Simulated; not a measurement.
## Geometry relaxation, with input and output: CdHgTe$_{2}$ (part 1 of 2)

CdHgTe$_{2}$ (R3m, 4 atoms in the cell), computed with DFT LDA, scalar-relativistic, plane waves, PAW, PAW set soft_1, no spin polarisation.

The structure derives from a Materials Project entry. Figures and captions count atoms from 1; the log counts them from 0 in places.

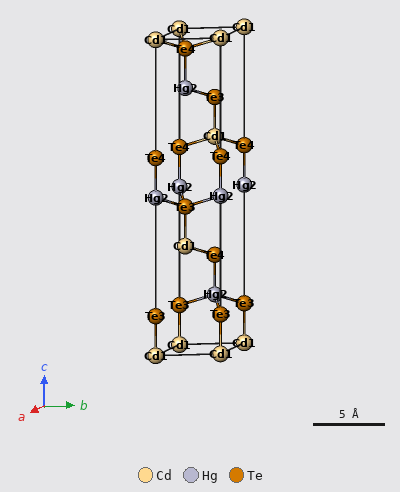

The input geometry (ball-and-stick view of the cell 3 times as large as that of the calculation, set on its symmetry axes, seen slightly off an axis; atoms are numbered from 1 in the order of the input). An atom can appear more than once, as a periodic image. Near neighbours in the periodic cell (some may lie outside the picture): Cd has 4 Te at 2.84 Å; Hg has 4 Te at 2.85 Å; Te has 1 Cd at 2.84 Å and 3 Hg at 2.85 Å; Te has 3 Cd at 2.84 Å and 1 Hg at 2.85 Å.

Input file
```yaml
crystal:
  lattice:
    - [2.3236307016, 1.341548811, 7.5833531998]
    - [-2.3236307016, 1.341548811, 7.5833531998]
    - [0.0, -2.6830976221, 7.5833531998]
  atoms:
    - { symbol: Cd, position: [0.99982653, 0.99982653, 0.99982653] }
    - { symbol: Hg, position: [0.50000908, 0.50000908, 0.50000908] }
    - { symbol: Te, position: [0.12481884, 0.12481884, 0.12481884] }
    - { symbol: Te, position: [0.62534555, 0.62534555, 0.62534555] }
basis:
  ecutwfc: 420
kpoints:
  mp_grid: { grid: [12, 12, 12] }
hamiltonian:
  xc: lda
  pseudopotentials: { kind: paw, paw: { folder: soft_1 } }
scf:
  occupations: { method: gaussian, width: 0.1 }
output:
  forces: true
  stress: true
  eigenvalues: true
relax:
  adjacent_minimum: "off"
  f_tol: 0.005
  max_steps: 80
  cell: { stress_tol: 0.05 }
```

Run as:
```bash
dft run input.yaml --threads 2 --pin off --max-ram 4096MiB --backend cpu --events-out ev --progress --plain --runs-dir out
```

Output
```
Warning: [file] the record states the generating functional pbe (its physics header spells it `PBE`), which answers neither for hamiltonian.xc's functional nor for the lda family's — results may be inconsistent (PPs are generated against a specific XC)
Warning: [file] the record states the generating functional pbe (its physics header spells it `PBE`), which answers neither for hamiltonian.xc's functional nor for the lda family's — results may be inconsistent (PPs are generated against a specific XC)
Warning: [file] the record states the generating functional pbe (its physics header spells it `PBE`), which answers neither for hamiltonian.xc's functional nor for the lda family's — results may be inconsistent (PPs are generated against a specific XC)
basis.fft_grid_basis auto: the FFT boxes are laid along the combinations [[1, 0, -1], [0, 1, -1], [0, 0, 1]] of the cell's own vectors, 4.647, 4.647 and 8.044 Å long. The dense box has 32×32×54 points. Along the cell's own vectors, as sized, it would have 54×54×54, 2.85 times as many. Of the 6 symmetry operations that the crystal satisfies within crystal.symmetry.tolerance (time reversal apart; of a slab, those that keep its plane) the dense box along the cell's own vectors carries 6, and the one as laid loses 4 of those. basis.fft_grid_basis: typed keeps the cell's own vectors: state it where this run's energies or levels are differenced outside the engine with another run's, or held beside a run that keeps those vectors.
Engine: dft, aarch64-unknown-linux-gnu
Pseudopotentials: kind: paw
Pseudopotential: Cd, paw, valence charge 20, recommended cutoff 420 eV (normal), [file]
Pseudopotential: Hg, paw, valence charge 20, recommended cutoff 420 eV (normal), [file]
Pseudopotential: Te, paw, valence charge 16, recommended cutoff 420 eV (normal), [file]
Functional definition: SPW92
  exchange = slater_x
  correlation = pw_c
Crystal: 4 atoms, lattice volume = 141.836 Å³
Basis set: ecut = 420 eV, 2791 PW (Γ), FFT grids on a1−a3, a2−a3, a3
Bands: 44, of which v1, the nominal top of the filled ones, is band 36 counted from 1 (35 counted from 0)
Symmetry: 6 space group operations
Space group: R3m (ITA 160), of the structure as read, at distance tolerance 5.2e-5 Å
k-points: 189 of 1728 (time reversal used)
Non-local potential: Cd, projectors of the file, l = 0: 3, l = 1: 2, l = 2: 2, l = 3: 1
Non-local potential: Hg, projectors of the file, l = 0: 3, l = 1: 2, l = 2: 2, l = 3: 1
Non-local potential: Te, projectors of the file, l = 0: 2, l = 1: 2, l = 2: 2, l = 3: 1
PAW form: soft (Blöchl's): semilocal exchange-correlation on the pseudo side does not see the compensation charge
PAW frozen core: Cd, regenerated for the run's functional, and the local potential with it (the file was generated under x = pbe(κ = 0.804, μ = 0.2195149727645171), c = pbe(β = 0.06672455060314922))
PAW frozen core: Hg, regenerated for the run's functional, and the local potential with it (the file was generated under x = pbe(κ = 0.804, μ = 0.2195149727645171), c = pbe(β = 0.06672455060314922))
PAW frozen core: Te, regenerated for the run's functional, and the local potential with it (the file was generated under x = pbe(κ = 0.804, μ = 0.2195149727645171), c = pbe(β = 0.06672455060314922))
PAW one-centre angular grid: Cd, 590 points (default); XC on 64 Gauss nodes
PAW one-centre angular grid: Hg, 590 points (default); XC on 64 Gauss nodes
PAW one-centre angular grid: Te, 590 points (default); XC on 64 Gauss nodes
Initial density: superposition of atomic densities (chi_scale 0.1, normalization cell, long waves kept (reshape's long-wave potential 0.15 eV rms))
Initial wavefunctions: pseudopotential atomic-orbital guess
Functional: x = slater, c = lda
SCF iter   1: F=—  HF=-35298.189031 eV  |F-HF|=—  |Δ(HF+E_count)|=         —  Δρ=2.82e-2  dr2=2.73e0  ethr=3.10e-3  ⟨swp⟩=9.7  Hψ=38530  notcnv=0  defer=35
preconditioner: auto → Resta (q_TF=auto, 2.437 Å⁻¹)  ε∞=4.1  [insulator: Δε(μ)=0.096 eV  Ē_g=10.625 eV  σ=0.100 eV  W_gap=0.50  n_scr=28 (ndim 8)  ℏωp=18.7 eV  f_vac=0.179  D(μ)=0.11/eV (n_scr^D=0)  ε∞_Penn≈4.1]
SCF iter   2: F=—  HF=-35297.520922 eV  |F-HF|=—  |Δ(HF+E_count)|=   6.68e-1  Δρ=1.03e-2  dr2=3.26e-1  ethr=3.10e-3  ⟨swp⟩=3.0  Hψ=13760  notcnv=0  defer=485
SCF iter   3: F=—  HF=-35297.430516 eV  |F-HF|=—  |Δ(HF+E_count)|=   9.04e-2  Δρ=3.71e-3  dr2=3.39e-2  ethr=4.53e-4  ⟨swp⟩=2.7  Hψ=11140  notcnv=0  defer=478
SCF iter   4: F=—  HF=-35297.422607 eV  |F-HF|=—  |Δ(HF+E_count)|=   7.91e-3  Δρ=9.20e-4  dr2=1.59e-3  ethr=4.71e-5  ⟨swp⟩=2.0  Hψ=10512  notcnv=0  defer=478
SCF iter   5: F=—  HF=-35297.422385 eV  |F-HF|=—  |Δ(HF+E_count)|=   2.22e-4  Δρ=2.44e-4  dr2=1.60e-4  ethr=2.21e-6  ⟨swp⟩=2.1  Hψ=12837  notcnv=0  defer=473
SCF iter   6: F=—  HF=-35297.422375 eV  |F-HF|=—  |Δ(HF+E_count)|=   1.02e-5  Δρ=1.05e-4  dr2=2.60e-5  ethr=2.22e-7  ⟨swp⟩=2.0  Hψ=11578  notcnv=0  defer=473
SCF iter   7: F=—  HF=-35297.422392 eV  |F-HF|=—  |Δ(HF+E_count)|=   1.71e-5  Δρ=6.29e-5  dr2=4.96e-6  ethr=3.61e-8  ⟨swp⟩=2.0  Hψ=14325  notcnv=0  defer=473
SCF iter   8: F=—  HF=-35297.422391 eV  |F-HF|=—  |Δ(HF+E_count)|=   6.64e-7  Δρ=1.05e-5  dr2=2.02e-7  ethr=6.88e-9  ⟨swp⟩=2.0  Hψ=14489  notcnv=0  defer=473
SCF iter   9: F=-35297.422391 eV  HF=-35297.422391 eV  |F-HF|=3.97e-9  |Δ(HF+E_count)|=   8.96e-8  Δρ=2.20e-6  dr2=1.00e-8  ethr=1.39e-10  ⟨swp⟩=14.0  Hψ=41428  notcnv=0
SCF 1 converged in 9 iterations: F = -35297.422391 eV  dr2 = 1.00e-8
  greatest PAW one-centre occupation: 1.001 electrons in one spin orbital (limit 2), on the Cd atom at site 0 (counted from 0), in its partial waves of l = 0
relax step   1: F+E_penalty+E_count = -35297.42239128 eV  Δ(F+E_penalty+E_count) = +0.000e0 eV  max|allowed force component| = 7.915e-3 eV/Å  Δτ_max = 0.0000 Å  P = -2.699 GPa  Ω = 141.836 Å³  (9 SCF iters, dr2 threshold 1.00e-7 eV, accepted)
Crystal: 4 atoms, lattice volume = 127.171 Å³
Basis set: ecut = 420 eV, 2467 PW (Γ), FFT grids on a1−a3, a2−a3, a3
Initial density: handed on by an earlier stage of this run
Initial wavefunctions: those handed on with the density
iter 1 solved again at ethr=6.00e-5 eV; its pass at ethr=3.10e-3 eV (dr2=4.32e-2 eV) is discarded
SCF iter   1: F=—  HF=-35297.489116 eV  |F-HF|=—  |Δ(HF+E_count)|=         —  Δρ=3.77e-3  dr2=4.60e-2  ethr=6.00e-5  ⟨swp⟩=1.5  Hψ=41746  notcnv=0
preconditioner: auto → Resta (q_TF=auto, 2.482 Å⁻¹)  ε∞=4.1  [insulator: Δε(μ)=0.318 eV  Ē_g=11.169 eV  σ=0.100 eV  W_gap=0.85  n_scr=28 (ndim 8)  ℏωp=19.8 eV  f_vac=0.153  D(μ)=0.03/eV (n_scr^D=0)  ε∞_Penn≈4.1]
SCF iter   2: F=—  HF=-35297.478512 eV  |F-HF|=—  |Δ(HF+E_count)|=   1.06e-2  Δρ=1.57e-3  dr2=6.88e-3  ethr=6.00e-5  ⟨swp⟩=2.0  Hψ=10517  notcnv=0
SCF iter   3: F=—  HF=-35297.476668 eV  |F-HF|=—  |Δ(HF+E_count)|=   1.84e-3  Δρ=5.05e-4  dr2=6.92e-4  ethr=9.55e-6  ⟨swp⟩=1.4  Hψ=9744  notcnv=0
SCF iter   4: F=—  HF=-35297.476536 eV  |F-HF|=—  |Δ(HF+E_count)|=   1.32e-4  Δρ=1.48e-4  dr2=4.99e-5  ethr=9.61e-7  ⟨swp⟩=2.0  Hψ=10906  notcnv=0
SCF iter   5: F=—  HF=-35297.476551 eV  |F-HF|=—  |Δ(HF+E_count)|=   1.48e-5  Δρ=6.28e-5  dr2=6.57e-6  ethr=6.94e-8  ⟨swp⟩=2.0  Hψ=12692  notcnv=0
SCF iter   6: F=—  HF=-35297.476551 eV  |F-HF|=—  |Δ(HF+E_count)|=   3.25e-7  Δρ=2.43e-5  dr2=7.11e-7  ethr=9.12e-9  ⟨swp⟩=2.0  Hψ=14277  notcnv=0
SCF iter   7: F=-35297.476551 eV  HF=-35297.476551 eV  |F-HF|=1.09e-7  |Δ(HF+E_count)|=   6.18e-8  Δρ=1.10e-5  dr2=1.34e-7  ethr=5.56e-10  ⟨swp⟩=11.0  Hψ=39956  notcnv=0
SCF 2 converged in 7 iterations: F = -35297.476551 eV  dr2 = 1.34e-7
relax step   2: F+E_penalty+E_count = -35297.47655109 eV  Δ(F+E_penalty+E_count) = -5.416e-2 eV  max|allowed force component| = 4.758e-2 eV/Å  Δτ_max = 0.0025 Å  P = +2.112 GPa  Ω = 127.171 Å³  energy of the carried Pulay correction = +3.021e-3 eV  (7 SCF iters, dr2 threshold 4.00e-7 eV, accepted)
Crystal: 4 atoms, lattice volume = 133.204 Å³
Basis set: ecut = 420 eV, 2599 PW (Γ), FFT grids on a1−a3, a2−a3, a3
iter 1 solved again at ethr=1.45e-5 eV; its pass at ethr=3.10e-3 eV (dr2=1.04e-2 eV) is discarded
SCF iter   1: F=—  HF=-35297.511092 eV  |F-HF|=—  |Δ(HF+E_count)|=         —  Δρ=1.73e-3  dr2=1.09e-2  ethr=1.45e-5  ⟨swp⟩=2.4  Hψ=42210  notcnv=0
preconditioner: auto → Resta (q_TF=auto, 2.462 Å⁻¹)  ε∞=4.1  [insulator: Δε(μ)=0.257 eV  Ē_g=10.994 eV  σ=0.100 eV  W_gap=0.87  n_scr=28 (ndim 8)  ℏωp=19.3 eV  f_vac=0.176  D(μ)=0.04/eV (n_scr^D=0)  ε∞_Penn≈4.1]
SCF iter   2: F=—  HF=-35297.508570 eV  |F-HF|=—  |Δ(HF+E_count)|=   2.52e-3  Δρ=7.08e-4  dr2=1.59e-3  ethr=1.45e-5  ⟨swp⟩=2.0  Hψ=10356  notcnv=0
SCF iter   3: F=—  HF=-35297.508150 eV  |F-HF|=—  |Δ(HF+E_count)|=   4.20e-4  Δρ=2.36e-4  dr2=1.59e-4  ethr=2.21e-6  ⟨swp⟩=2.0  Hψ=9090  notcnv=0
SCF iter   4: F=—  HF=-35297.508126 eV  |F-HF|=—  |Δ(HF+E_count)|=   2.44e-5  Δρ=6.73e-5  dr2=1.19e-5  ethr=2.21e-7  ⟨swp⟩=2.0  Hψ=10433  notcnv=0
SCF iter   5: F=—  HF=-35297.508126 eV  |F-HF|=—  |Δ(HF+E_count)|=   1.45e-7  Δρ=2.79e-5  dr2=1.35e-6  ethr=1.65e-8  ⟨swp⟩=2.0  Hψ=11718  notcnv=0
SCF iter   6: F=-35297.508126 eV  HF=-35297.508126 eV  |F-HF|=1.45e-8  |Δ(HF+E_count)|=   1.34e-7  Δρ=9.31e-6  dr2=1.16e-7  ethr=5.56e-10  ⟨swp⟩=8.3  Hψ=38288  notcnv=0
SCF 3 converged in 6 iterations: F = -35297.508126 eV  dr2 = 1.16e-7
relax step   3: F+E_penalty+E_count = -35297.50812598 eV  Δ(F+E_penalty+E_count) = -3.157e-2 eV  max|allowed force component| = 1.808e-2 eV/Å  Δτ_max = 0.0054 Å  P = -0.263 GPa  Ω = 133.204 Å³  energy of the carried Pulay correction = +1.711e-3 eV  (6 SCF iters, dr2 threshold 4.00e-7 eV, accepted)
Crystal: 4 atoms, lattice volume = 132.504 Å³
Basis set: ecut = 420 eV, 2587 PW (Γ), FFT grids on a1−a3, a2−a3, a3
iter 1 solved again at ethr=3.00e-7 eV; its pass at ethr=3.10e-3 eV (dr2=2.16e-4 eV) is discarded
SCF iter   1: F=—  HF=-35297.508980 eV  |F-HF|=—  |Δ(HF+E_count)|=         —  Δρ=2.17e-4  dr2=1.83e-4  ethr=3.00e-7  ⟨swp⟩=3.0  Hψ=38235  notcnv=0
preconditioner: auto → Resta (q_TF=auto, 2.465 Å⁻¹)  ε∞=4.1  [insulator: Δε(μ)=0.267 eV  Ē_g=11.000 eV  σ=0.100 eV  W_gap=0.87  n_scr=28 (ndim 8)  ℏωp=19.4 eV  f_vac=0.170  D(μ)=0.03/eV (n_scr^D=0)  ε∞_Penn≈4.1]
SCF iter   2: F=—  HF=-35297.508941 eV  |F-HF|=—  |Δ(HF+E_count)|=   3.87e-5  Δρ=8.84e-5  dr2=2.80e-5  ethr=2.54e-7  ⟨swp⟩=2.0  Hψ=10357  notcnv=0
SCF iter   3: F=—  HF=-35297.508930 eV  |F-HF|=—  |Δ(HF+E_count)|=   1.12e-5  Δρ=2.99e-5  dr2=2.83e-6  ethr=3.89e-8  ⟨swp⟩=2.0  Hψ=9438  notcnv=0
SCF iter   4: F=—  HF=-35297.508929 eV  |F-HF|=—  |Δ(HF+E_count)|=   7.81e-7  Δρ=8.88e-6  dr2=2.05e-7  ethr=3.93e-9  ⟨swp⟩=2.0  Hψ=11019  notcnv=0
SCF iter   5: F=-35297.508929 eV  HF=-35297.508929 eV  |F-HF|=2.28e-9  |Δ(HF+E_count)|=   2.98e-8  Δρ=3.29e-6  dr2=1.88e-8  ethr=2.51e-10  ⟨swp⟩=7.7  Hψ=33168  notcnv=0
SCF 4 converged in 5 iterations: F = -35297.508929 eV  dr2 = 1.88e-8
relax step   4: F+E_penalty+E_count = -35297.50892888 eV  Δ(F+E_penalty+E_count) = -8.029e-4 eV  max|allowed force component| = 2.924e-3 eV/Å  Δτ_max = 0.0027 Å  P = -0.019 GPa  Ω = 132.504 Å³  energy of the carried Pulay correction = +1.858e-3 eV  (5 SCF iters, dr2 threshold 1.81e-7 eV, accepted)
Initial wavefunctions: pseudopotential atomic-orbital guess (no wavefunctions were taken with the density)
iter 1 solved again at ethr=1.70e-6 eV; its pass at ethr=3.10e-3 eV (dr2=1.22e-3 eV) is discarded
SCF iter   1: F=—  HF=-35297.507108 eV  |F-HF|=—  |Δ(HF+E_count)|=         —  Δρ=9.70e-5  dr2=2.12e-6  ethr=1.70e-6  ⟨swp⟩=3.1  Hψ=57696  notcnv=0
eigensolver tolerance schedule: the retry pair's looser diagonalisation over-reported the residual by 576.90 of it (diagonalisation noise at 0.46 of the residual, at the tolerance the schedule requests for it); recorded, not acted on — ethr = c·dr2/N_el stays at c = 1.0e-1
preconditioner: auto → Resta (q_TF=auto, 2.465 Å⁻¹)  ε∞=4.1  [insulator: Δε(μ)=0.267 eV  Ē_g=11.002 eV  σ=0.100 eV  W_gap=0.87  n_scr=28 (ndim 8)  ℏωp=19.4 eV  f_vac=0.171  D(μ)=0.03/eV (n_scr^D=0)  ε∞_Penn≈4.1]
SCF iter   2: F=—  HF=-35297.507112 eV  |F-HF|=—  |Δ(HF+E_count)|=   4.84e-6  Δρ=4.70e-5  dr2=4.81e-7  ethr=2.94e-9  ⟨swp⟩=2.4  Hψ=15301  notcnv=0
SCF iter   3: F=—  HF=-35297.507113 eV  |F-HF|=—  |Δ(HF+E_count)|=   7.64e-8  Δρ=1.06e-5  dr2=2.63e-8  ethr=6.69e-10  ⟨swp⟩=2.9  Hψ=13849  notcnv=0
SCF iter   4: F=—  HF=-35297.507113 eV  |F-HF|=—  |Δ(HF+E_count)|=   4.69e-9  Δρ=1.12e-6  dr2=1.20e-9  ethr=3.65e-11  ⟨swp⟩=2.0  Hψ=14444  notcnv=0
SCF iter   5: F=—  HF=-35297.507113 eV  |F-HF|=—  |Δ(HF+E_count)|=  4.37e-11  Δρ=3.38e-7  dr2=2.06e-10  ethr=1.67e-12  ⟨swp⟩=2.0  Hψ=13692  notcnv=0
SCF iter   6: F=-35297.507113 eV  HF=-35297.507113 eV  |F-HF|=1.46e-11  |Δ(HF+E_count)|=  5.82e-11  Δρ=9.92e-8  dr2=2.94e-11  ethr=1.00e-12  ⟨swp⟩=7.8  Hψ=34680  notcnv=0
SCF 5 converged in 6 iterations: F = -35297.507113 eV  dr2 = 2.94e-11
relax step   5: F+E_penalty+E_count = -35297.50711257 eV  Δ(F+E_penalty+E_count) = +1.816e-3 eV  max|allowed force component| = 2.960e-3 eV/Å  Δτ_max = 0.0000 Å  P = -0.023 GPa  Ω = 132.504 Å³  stress off target by 2.29e-2 GPa  SCF on the basis re-selected at this cell (its energy is not comparable with the rows above)  (6 SCF iters)
```

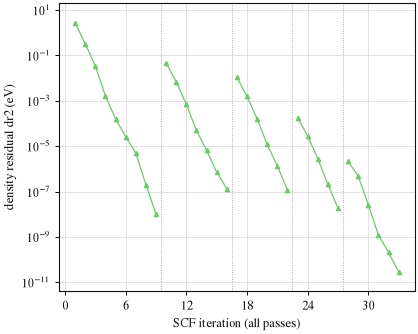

Convergence of the self-consistent field: density residual dr2 against the SCF iteration. The dotted lines part the SCF passes of the relaxation: geometry steps, rejected trials and re-solves on a re-selected basis. The 5 passes take 5 to 9 iterations each, 33 in all.
